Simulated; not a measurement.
**KDyO2: density, localisation and related maps**

```
Dy K O
1.0
     3.40491    0.00000    0.00000
    -1.70245    2.94874    0.00000
     0.00000    0.00000   18.35679
Dy K O
3 3 6
Direct
  0.33333 0.66667 0.16667
  0.00000 0.00000 0.50000
  0.66667 0.33333 0.83333
  0.00000 0.00000 0.00000
  0.66667 0.33333 0.33333
  0.33333 0.66667 0.66667
  0.66667 0.33333 0.10466
  0.33333 0.66667 0.43800
  0.00000 0.00000 0.77133
  0.00000 0.00000 0.22867
  0.66667 0.33333 0.56200
  0.33333 0.66667 0.89534
```

Space group R-3m; a structure from a database of computed crystals, not necessarily the ambient phase; computed pressure about 8 GPa in this cell; the SCF solution may not be the lowest one; no Hubbard U on the f states and no spin–orbit coupling; the program warned that an open shell was started evenly filled; spin-polarised.

Computed with Kohn-Sham DFT of a periodic cell, PBE, built-in PAW.

The density is the valence pseudo-density of a PAW calculation; it isn't the true density close to the nuclei.

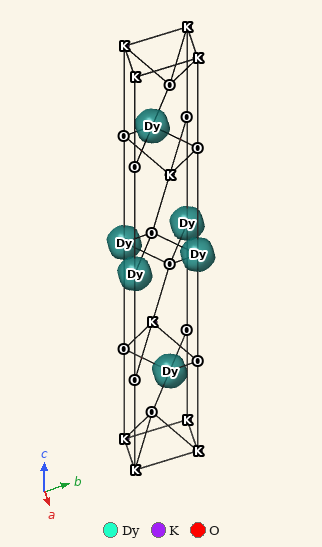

Figure 1. Isosurface of the spin density at +0.4 e/Å³ (teal), seen at an oblique angle. Sticks mark near contacts.

> Which atoms carry the moments, and with what signs?

The spin density sits on Dy: +4.8 μB (×3) in one cell of 12 atoms, with smaller moments on O (up to +0.05 μB): parallel moments, as they must be, since the calculation's own cell holds one magnetic site. The cell of the calculation (4 atoms) carries 5.0 μB of net spin moment.

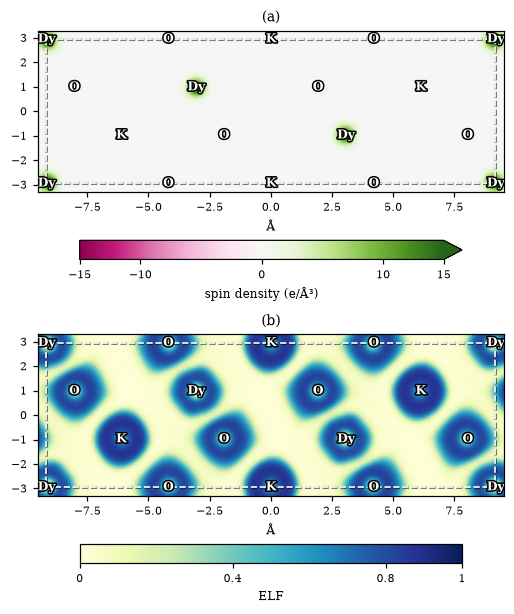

Figure 2. (a) spin density; (b) ELF on the (110) plane of the conventional cell.

> Describe what can be read from this map.

- The plane passes through Dy, K and O nuclei.
- Dy–O (2.27 Å): the ELF peaks at about 0.80 in the valence shell of O, 0.6 Å from its nucleus, and drops to about 0.15 between the two atoms; no localised pair shows between them.
- K–O (2.75 Å): the ELF is about 0.05 at the midpoint (no localised pair shows between them).
- The features right at Dy and K lie inside the PAW spheres, where the map follows smoothed inner orbitals and isn't to be read closely.

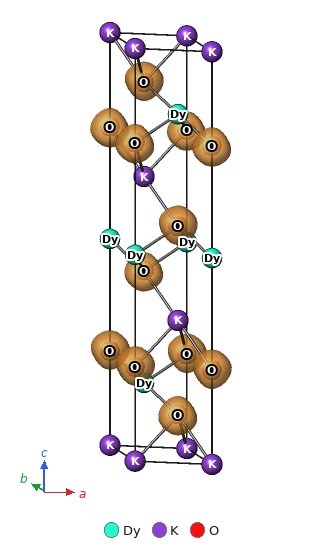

Figure 3. Isosurface of the ELF at 0.75 (orange), seen slightly off an axis. Only the valence region is drawn (cores and ρ < 0.01 e/Å³ removed). Sticks mark near contacts.

> What do the ELF domains correspond to?

The surface consists of six regions wrapped around O (the valence shell of each), counted in one cell of 12 atoms. Any copies at cell faces, edges or corners count once.

Timing: the PBE single point behind this (4 atoms in its input) took 30 s of wall time on 2 threads of Arm Neoverse V2, with a peak memory of 0.56 GiB. The command was `dft run input.yaml --threads 2 --pin off --max-ram 5120MiB --backend cpu --events-out ev --progress --plain --runs-dir out`. The host was shared with other jobs. The program was a development build.
